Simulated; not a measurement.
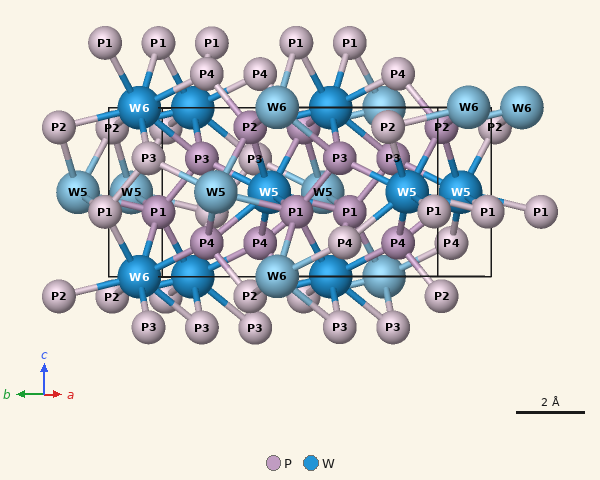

Figure 1. The structure (ball-and-stick view of the cell 2 times as large as that of the calculation, set on its symmetry axes, seen at an oblique angle; neighbours outside the cell are drawn fainter; atoms are numbered from 1 in the order of the input).

# What a change does: band-structure calculation on WP₂

System: WP₂ (Cmc2₁, 6 atoms in the cell).
Method of run A: DFT, PBE, all-electron PAW with datasets made for the crystal, scalar-relativistic, no spin polarisation.

The structure derives from an entry of the Crystallography Open Database. Text and figures count atoms from 1; the logs count them from 0 in places.

## Input, run A
```yaml
crystal:
  lattice:
    - [1.58245, -5.57995, 0.0]
    - [1.58245, 5.57995, 0.0]
    - [0.0, 0.0, 4.9732]
  atoms:
    - { symbol: P, position: [0.5701, 0.4299, 0.3833] }
    - { symbol: P, position: [0.4299, 0.5701, 0.8833] }
    - { symbol: P, position: [0.702, 0.298, 0.6997] }
    - { symbol: P, position: [0.298, 0.702, 0.1997] }
    - { symbol: W, position: [0.90686, 0.09314, 0.5] }
    - { symbol: W, position: [0.09314, 0.90686, 0.0] }
kpoints:
  mp_grid: { grid: [9, 9, 6] }
  band_path:
    path:
      - [0.0, 0.0, 0.0]
      - [-0.5, 0.5, 0.0]
      - [-0.2701066347, 0.7298933653, 0.0]
      - [0.2701066347, 0.2701066347, 0.0]
      - [0.0, 0.0, 0.0]
      - [0.0, 0.0, 0.5]
      - [0.2701066347, 0.2701066347, 0.5]
      - [-0.2701066347, 0.7298933653, 0.5]
      - [-0.5, 0.5, 0.5]
    npoints: 8
scf:
  occupations: { method: fermi_dirac, width: 0.03 }
hamiltonian:
  xc: pbe
  pseudopotentials: { kind: all_electron, datasets: crystal }
output:
  forces: true
  stress: true
  eigenvalues: true
  efg: { contact_densities: true }
```

Command:
```bash
dft run input.yaml --threads 2 --pin off --max-ram 6144MiB --backend cpu --events-out ev --progress --plain --runs-dir out
```

Hardware: 2 threads of an x86-64 CPU, shared host.

## Output, shortened to warnings, some set-up lines, iterations and results (run A)
```
Basis set: ecut = 320 eV, 1151 PW (Γ), exchange–correlation on 72×72×60 points (8 copies of the dense FFT grid, shifted against one another)
Symmetry: 4 space group operations
k-points: 100 of 486 (time reversal used)
Initial density: superposition of atomic densities (neutral atoms: chi_scale 0, normalization atom)
[...]
SCF iter   1: F=—  HF=-915644.672504 eV  |F-HF|=—  |Δ(HF+E_count)|=         —  Δρ=8.58e-2  dr2=9.08e0  ethr=2.34e-2  ⟨swp⟩=3.1  Hψ=13516  notcnv=0
SCF iter   2: F=—  HF=-915643.100002 eV  |F-HF|=—  |Δ(HF+E_count)|=    1.57e0  Δρ=4.03e-2  dr2=1.54e0  ethr=2.34e-2  ⟨swp⟩=2.1  Hψ=4414  notcnv=0  defer=2
SCF iter   3: F=—  HF=-915642.775700 eV  |F-HF|=—  |Δ(HF+E_count)|=   3.24e-1  Δρ=1.33e-2  dr2=2.70e-1  ethr=4.82e-3  ⟨swp⟩=4.1  Hψ=6355  notcnv=0  defer=2
SCF iter   4: F=—  HF=-915642.755351 eV  |F-HF|=—  |Δ(HF+E_count)|=   2.03e-2  Δρ=4.47e-3  dr2=2.14e-2  ethr=5.88e-5  ⟨swp⟩=3.1  Hψ=10825  notcnv=0  defer=23
SCF iter   5: F=—  HF=-915642.744775 eV  |F-HF|=—  |Δ(HF+E_count)|=   1.06e-2  Δρ=2.34e-3  dr2=6.67e-3  ethr=5.88e-5  ⟨swp⟩=2.3  Hψ=3995  notcnv=0  defer=31
SCF iter   6: F=—  HF=-915642.745691 eV  |F-HF|=—  |Δ(HF+E_count)|=   9.16e-4  Δρ=1.22e-3  dr2=2.87e-3  ethr=1.93e-5  ⟨swp⟩=3.8  Hψ=6379  notcnv=0  defer=8
SCF iter   7: F=—  HF=-915642.745212 eV  |F-HF|=—  |Δ(HF+E_count)|=   4.79e-4  Δρ=2.55e-4  dr2=1.28e-4  ethr=8.30e-6  ⟨swp⟩=2.4  Hψ=4842  notcnv=0  defer=16
SCF iter   8: F=—  HF=-915642.745235 eV  |F-HF|=—  |Δ(HF+E_count)|=   2.33e-5  Δρ=1.60e-4  dr2=4.16e-5  ethr=3.70e-7  ⟨swp⟩=4.0  Hψ=5665  notcnv=0  defer=1
SCF iter   9: F=—  HF=-915642.745227 eV  |F-HF|=—  |Δ(HF+E_count)|=   7.90e-6  Δρ=2.50e-5  dr2=9.42e-7  ethr=1.20e-7  ⟨swp⟩=3.0  Hψ=4456  notcnv=0  defer=1
SCF iter  10: F=-915642.745228 eV  HF=-915642.745228 eV  |F-HF|=1.66e-8  |Δ(HF+E_count)|=   1.17e-7  Δρ=4.77e-6  dr2=2.56e-8  ethr=2.73e-9  ⟨swp⟩=3.0  Hψ=5430  notcnv=0  …
SCF 1 converged in 10 iterations: F = -915642.745224 eV  dr2 = 2.56e-8
  Residual-converged pass: ⟨swp⟩=4.9  Hψ=7157  notcnv=0  max |occ|·‖R‖ = 6.6e-6 eV (tolerance 6.7e-6 eV)  dr2=2.65e-8  dr2_onsite=8.73e-9  max |Δocc| = 2.1e-9
NSCF: frozen V_eff on 65 k-points
SCF converged after 10 iterations
Free energy (F): -915642.745224 eV
Harris-Foulkes:  -915642.745224 eV  (|F-HF|=1.66e-8)
Internal energy: -915642.742205 eV  (E = F + TS)
E sigma→0 (E₀):  -915642.743714 eV
Entropy (-TS):   -0.003019 eV (-0.503 meV/atom)
Past the cutoff: the bands carry plane waves up to 1.75 times it, of which those up to 1.5 times it add -0.000190 eV an atom, each by itself; the spheres take 0.000047 eV an atom off the energy for waves past 1.75 times it
By the cutoff:   a pressure is off by up to 0.005 GPa (1.2 times the spheres' own share and the shells' term, over an atom's volume, and 0.004 GPa: a bound that held against runs at twice the plane waves)
Past the cutoffs: a stress includes 0.0021 GPa for waves and charges beyond them, in addition to the slope of what the spheres take
In the spheres:  the bands' charges fall short by 2.7e-7 e at most (sound up to 1e-3), those of shells solved beside the bands by 4.0e-7 e (sound up to 5e-4)
Fermi energy:    18.760716 eV
--- Per-component energies (eV) ---
  E_band       = 415.688891
  E_kinetic    = 519.857618
  E_local      = -11886.110192  (includes V_loc(G=0)·N_el)
  E_nonlocal   = 37.377282
  E_hartree    = 6378.216114
  E_xc         = -439.347731
  E_vxc        = -461.440224  (∫ρ·V_xc dr)
  E_paw        = -935551.235286  (= ΣΔE_a)
  E_vpaw       = -36773.062898  (= ΣTr[D̂ρ^β])
  E_ewald      = -10924.117643
  E_smearing   = -0.003019  (= −TS)
  E_closure    = 36222.617634  (closes the sum)
  Σ components = -915642.745224   (vs F -915642.745224, Δ=0.00e0)
  The terms above E_closure are by the made datasets' own strengths, without shells solved beside the bands.
--- Forces (eV/Å), atoms counted from 1 ---
  atom   1  P     -0.00000000     0.01855007    -0.06300599
  atom   2  P      0.00000000    -0.01855007    -0.06300599
  atom   3  P      0.00000000    -0.11191751     0.06613795
  atom   4  P      0.00000000     0.11191751     0.06613795
  atom   5  W     -0.00000000     0.04965677    -0.00314696
  atom   6  W     -0.00000000    -0.04965677    -0.00314696
  max |Σ_I F_I| component: 3.00e-5 eV/Å
--- Stress (GPa, compression-positive) ---
        3.747355       0.000000       0.000000
        0.000000       3.757034       0.000000
        0.000000       0.000000       3.460676
  P = ⅓ Tr σ = 3.6550 GPa (36.550 kbar)
  It holds what live shells' own plane waves past their cutoff add
--- PAW observables at the nuclei: V_zz in 10²¹ V/m², potentials from the cell's mean, atoms counted from 1 ---
[...]
```

For run B the input was changed thus:
```diff
-  occupations: { method: fermi_dirac, width: 0.03 }
+  occupations: { method: cold, width: 0.001 }
+  n_extra_bands: 16
+  dispersion: d4
```

Predict how the results change.

The total energies belong to different models, so their difference says nothing on which is more stable or more accurate. The pressure goes from 3.66 to −2.24 GPa. The number of SCF iterations is the same.

## Output, shortened to warnings, some set-up lines, iterations and results (run B)
```
Basis set: ecut = 320 eV, 1151 PW (Γ), exchange–correlation on 72×72×60 points (8 copies of the dense FFT grid, shifted against one another)
Symmetry: 4 space group operations
k-points: 100 of 486 (time reversal used)
Initial density: superposition of atomic densities (neutral atoms: chi_scale 0, normalization atom)
[...]
SCF iter   1: F=—  HF=-915648.185066 eV  |F-HF|=—  |Δ(HF+E_count)|=         —  Δρ=8.62e-2  dr2=9.15e0  ethr=2.34e-2  ⟨swp⟩=3.2  Hψ=20030  notcnv=0
SCF iter   2: F=—  HF=-915646.629305 eV  |F-HF|=—  |Δ(HF+E_count)|=    1.56e0  S|Δr|=    0.00e0  Δρ=3.99e-2  dr2=1.42e0  ethr=2.34e-2  ⟨swp⟩=2.1  Hψ=6406  notcnv=0
SCF iter   3: F=—  HF=-915646.272177 eV  |F-HF|=—  |Δ(HF+E_count)|=   3.57e-1  S|Δr|=    0.00e0  Δρ=8.80e-3  dr2=2.16e-1  ethr=4.44e-3  ⟨swp⟩=3.1  Hψ=7972  notcnv=0
SCF iter   4: F=—  HF=-915646.398073 eV  |F-HF|=—  |Δ(HF+E_count)|=   1.26e-1  S|Δr|=    0.00e0  Δρ=1.48e-2  dr2=8.41e-1  ethr=6.75e-4  ⟨swp⟩=4.0  Hψ=11251  notcnv=0  defer=2 …
SCF iter   5: F=—  HF=-915646.251570 eV  |F-HF|=—  |Δ(HF+E_count)|=   1.47e-1  S|Δr|=    0.00e0  Δρ=1.84e-3  dr2=3.57e-3  ethr=9.12e-6  ⟨swp⟩=5.0  Hψ=18752  notcnv=0  defer=16
SCF iter   6: F=—  HF=-915646.251001 eV  |F-HF|=—  |Δ(HF+E_count)|=   5.68e-4  S|Δr|=    0.00e0  Δρ=7.84e-4  dr2=5.92e-4  ethr=9.12e-6  ⟨swp⟩=4.2  Hψ=7908  notcnv=0  defer=26
SCF iter   7: F=—  HF=-915646.250881 eV  |F-HF|=—  |Δ(HF+E_count)|=   1.21e-4  S|Δr|=    0.00e0  Δρ=3.26e-4  dr2=1.74e-4  ethr=1.85e-6  ⟨swp⟩=4.1  Hψ=9498  notcnv=0  defer=45
SCF iter   8: F=—  HF=-915646.250866 eV  |F-HF|=—  |Δ(HF+E_count)|=   1.45e-5  S|Δr|=    0.00e0  Δρ=6.07e-5  dr2=5.71e-6  ethr=5.45e-7  ⟨swp⟩=3.8  Hψ=7552  notcnv=0  defer=42
SCF iter   9: F=—  HF=-915646.250866 eV  |F-HF|=—  |Δ(HF+E_count)|=   5.48e-7  S|Δr|=    0.00e0  Δρ=2.42e-5  dr2=9.16e-7  ethr=1.79e-8  ⟨swp⟩=4.0  Hψ=7471  notcnv=0  defer=49
SCF iter  10: F=-915646.250865 eV  HF=-915646.250866 eV  |F-HF|=3.21e-8  |Δ(HF+E_count)|=   1.67e-7  S|Δr|=    0.00e0  Δρ=6.44e-6  dr2=5.23e-8  ethr=2.86e-9  ⟨swp⟩=2.8  …
SCF 1 converged in 10 iterations: F = -915646.250862 eV  dr2 = 5.23e-8
  Residual-converged pass: ⟨swp⟩=4.0  Hψ=7882  notcnv=0  max |occ|·‖R‖ = 6.3e-6 eV (tolerance 6.7e-6 eV)  dr2=5.94e-8  dr2_onsite=3.73e-8  max |Δocc| = 1.8e-8
NSCF: frozen V_eff on 65 k-points
SCF converged after 10 iterations
Stability not checked: this state was not tested for a lower state beside it, because cold or Methfessel-Paxton smearing, or corrected tetrahedra, fill the levels in a way that the test cannot read (fill_not_monotonic; see scf.lower_state_search)
Free energy (F): -915646.250862 eV
Harris-Foulkes:  -915646.250862 eV  (|F-HF|=3.21e-8)
Internal energy: -915646.250861 eV  (E = F + TS)
E sigma→0 (E₀):  -915646.250862 eV
Entropy (-TS):   -0.000001 eV (-0.000 meV/atom)
Past the cutoff: the bands carry plane waves up to 1.75 times it, of which those up to 1.5 times it add -0.000190 eV an atom, each by itself; the spheres take 0.000047 eV an atom off the energy for waves past 1.75 times it
By the cutoff:   a pressure is off by up to 0.005 GPa (1.2 times the spheres' own share and the shells' term, over an atom's volume, and 0.004 GPa: a bound that held against runs at twice the plane waves)
Past the cutoffs: a stress includes 0.0021 GPa for waves and charges beyond them, in addition to the slope of what the spheres take
In the spheres:  the bands' charges fall short by 1.1e-7 e at most (sound up to 1e-3), those of shells solved beside the bands by 4.0e-7 e (sound up to 5e-4)
Fermi energy:    18.752972 eV
Step filling:    the computed levels leave a gap of 0.0018 eV = 1.8 smearing widths at the electron count; against every level under it full and every level over it empty, smearing changes F+E_penalty+E_count by +1.07e-3 meV and its σ→0 estimate by +1.25e-3 meV
--- Per-component energies (eV) ---
  E_band       = 415.688132
  E_kinetic    = 519.860264
  E_local      = -11886.070022  (includes V_loc(G=0)·N_el)
  E_nonlocal   = 37.380078
  E_hartree    = 6378.169942
  E_xc         = -439.349615
  E_vxc        = -461.442647  (∫ρ·V_xc dr)
  E_paw        = -935551.355391  (= ΣΔE_a)
  E_vpaw       = -36773.095462  (= ΣTr[D̂ρ^β])
  E_ewald      = -10924.117643
  E_disp       = -3.507472  (pairwise vdW)
  E_smearing   = -0.000001  (= −TS)
  E_closure    = 36222.738998  (closes the sum)
  Σ components = -915646.250862   (vs F -915646.250862, Δ=0.00e0)
  The terms above E_closure are by the made datasets' own strengths, without shells solved beside the bands.
--- Forces (eV/Å), atoms counted from 1 ---
  atom   1  P     -0.00000000     0.01113100    -0.07647158
  atom   2  P      0.00000000    -0.01113100    -0.07647158
  atom   3  P     -0.00000000    -0.12429127     0.07414737
  atom   4  P      0.00000000     0.12429127     0.07414737
[...]
```

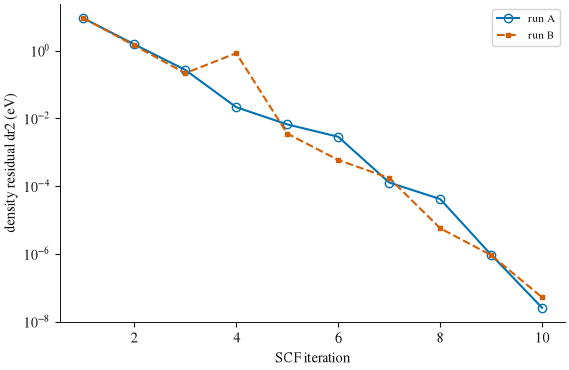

Figure 2. Convergence of the two runs: density residual dr2 against the SCF iteration. Run A takes 10 iterations in all, and run B takes 10.

## The two runs side by side

| quantity | run A | run B |
| --- | --- | --- |
| outcome | converged | converged |
| free energy per atom (eV) | −152607.1242 | −152607.7085 |
| energy per atom, smearing taken to zero (eV) | −152607.1240 | −152607.7085 |
| pressure (GPa) | 3.66 | −2.24 |
| largest force (eV/Å) | 0.130 | 0.145 |
| SCF iterations | 10 | 10 |
| irreducible k-points | 100 | 100 |
| plane waves at Γ | 1151 | 1151 |
| wall time (shared host) | 75 s | 85 s |

For both runs: Warnings: the field gradients leave out spin–orbit coupling. Spin–orbit coupling is left out, which matters for W.
